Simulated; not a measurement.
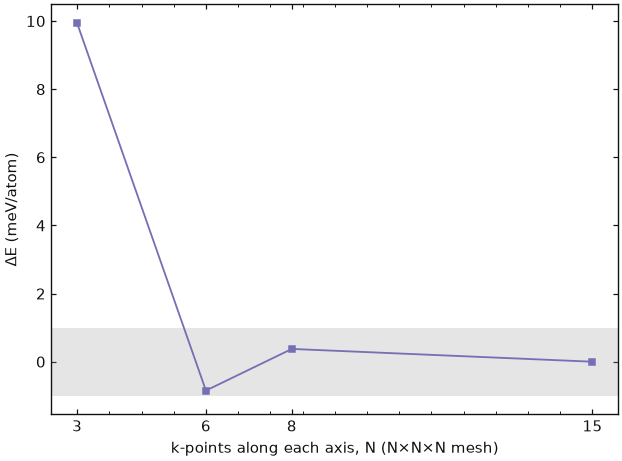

Scan of the k-point mesh.
- system: AgF (Fm-3m, 2 atoms in the cell)
- method: DFT, PBE, all-electron LAPW, scalar-relativistic; cutoff 280.82 eV, Fermi–Dirac smearing of 0.02 eV
ΔE is the free energy less its value at the densest setting, 15×15×15.
Dashed lines or grey bands mark the tolerance: 1 meV/atom.

### From which setting is the free energy converged to 1 meV/atom?

The free energy is within 1 meV/atom of the densest setting's value from 6×6×6 on. It is off by +9.9 meV/atom at 3×3×3.

Cost: 4 timed runs behind this (inputs of 2 atoms) needed 2.2 to 20 s of wall time each, on one thread (processor not recorded). The program was a development build.
